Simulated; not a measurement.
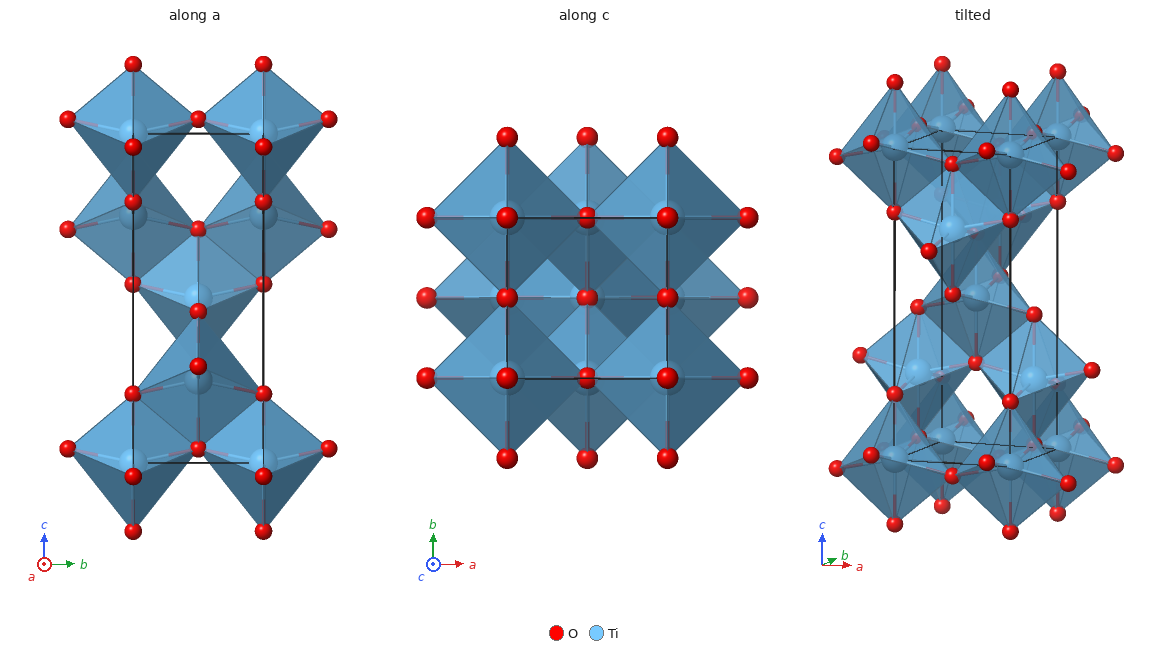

The image is a polyhedral drawing of a crystal, viewed along the a axis, along the c axis and slightly off an axis. The frame is the drawn cell (a repeat of the simulation cell); atoms at its boundary are shown with their periodic copies. Some neighbours outside the box are added. Cell: a = 3.739 Å, b = 3.739 Å, c = 9.455 Å, α = 89.96°, β = 90.02°, γ = 90.00°.

Describe the crystal.

- Its composition is TiO$_{2}$.
- Within 0.01 Å the space group is I4_1/amd (No. 141), body-centred tetragonal: anatase.
- One cell contains 4 Ti, 8 O, 12 atoms in all.
- The polyhedra are TiO6 octahedra; they share corners and edges.
- O is coordinated by three Ti at about 1.9 to 2.0 Å. Ti is linked to six O in a distorted octahedral arrangement at about 1.9 to 2.0 Å. Not all metal-metal contacts are counted.
- The bonds build a three-dimensional framework.

The cell started as a structure listed in the Materials Project. The final geometry of a relaxation with DFT LDA, scalar-relativistic, plane waves, PAW is shown.

The LDA cell relaxation behind this (6 atoms in its input) took 1.8 min (wall time) on one thread of Intel Xeon Platinum 8488C (Sapphire Rapids), with a peak memory of 0.47 GiB. The host was shared with other jobs. The program was a development build.
